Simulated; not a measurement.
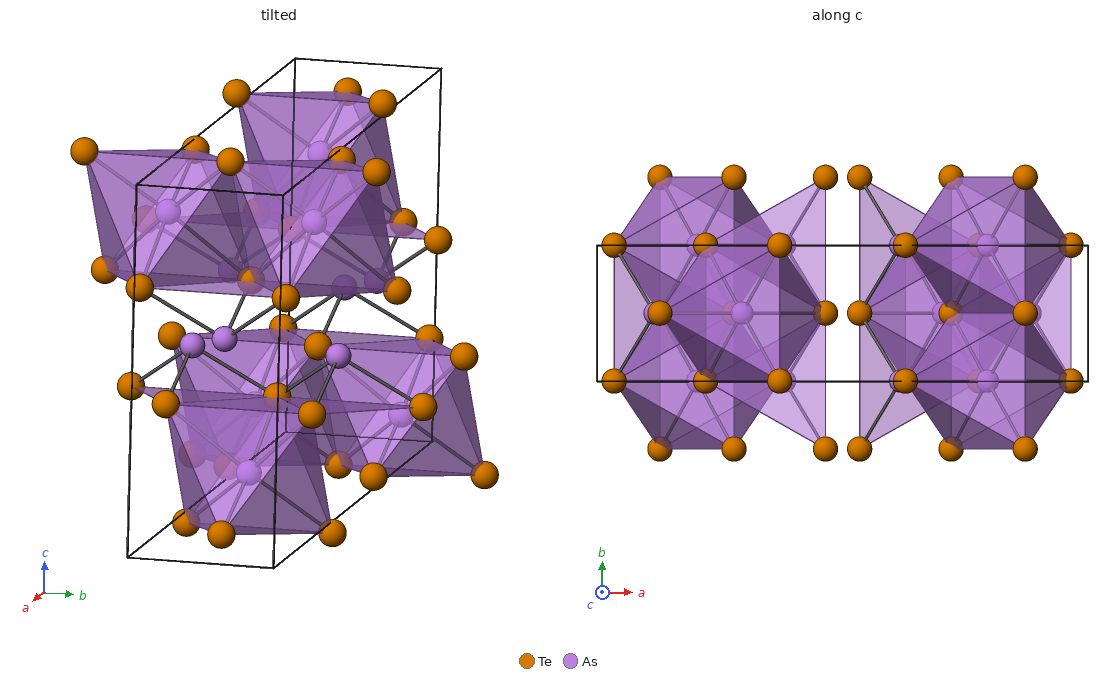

View slightly off an axis and along the c axis, drawn as a polyhedral model. The edges of the conventional unit cell are marked. Some neighbours outside the box are added.

Te₃As₂, space group C2/m (No. 12), a = 14.600 Å, b = 4.024 Å, c = 9.973 Å, α = 90.00°, β = 94.87°, γ = 90.00°. Provenance: a structure as deposited in the Crystallography Open Database. Earlier steps of the study may have refined or changed the cell and positions. It was run through an electronic-structure code as a DFT input.

This one geometry was computed with an electronic-structure code (DFT, plane waves, PAW) at five levels of theory: LDA, r2SCAN, PBE0, PBE and HSE06.

Q: Which level gives the highest pressure at this volume, and what does that say about its equilibrium volume?

A: Highest: PBE (1.7 GPa), which points to the largest equilibrium volume. Lowest, with the smallest volume: LDA (-2.2 GPa). Levels within 0.5 GPa of each other can't be told apart.

Q: How does the band gap change with the level of theory?

A: LDA: a gap of 0.40 eV, indirect; PBE: a gap of 0.42 eV, indirect; r2SCAN: a gap of 0.54 eV, indirect; HSE06: a gap of 0.77 eV, indirect; PBE0: a gap of 1.24 eV, indirect.

Q: Collect the results in a table.

A:
| level | cutoff (eV) | k-mesh of the run's cell | gap (eV) | pressure (GPa) |
| --- | --- | --- | --- | --- |
| LDA | 420 | 6×6×4 | 0.40 | -2.2 |
| r2SCAN | 500 | 6×6×4 | 0.54 | 0.9 |
| PBE0 | 420 | 4×4×2 | 1.24 | -0.3 |
| PBE | 420 | 6×6×4 | 0.42 | 1.7 |
| HSE06 | 420 | 4×4×2 | 0.77 | -0.3 |

Gaps are taken on the k-mesh, the band path or extra points of each run.

Wall time of the runs with 10 atoms in the input: LDA single point, 19 s; PBE band structure, 21 s; r2SCAN single point, 30 s; HSE06 single point, 5.7 min; PBE0 single point, 6.3 min. They ran on 4 threads of Intel Xeon Platinum 8488C (Sapphire Rapids). Launch command: `dft run input.yaml --threads 4 --pin off --max-ram 7372MiB --backend cpu --events-out ev --progress --plain --runs-dir out`. This isn't a like-for-like benchmark. The hosts were shared, so the times are rough. The program was a development build.
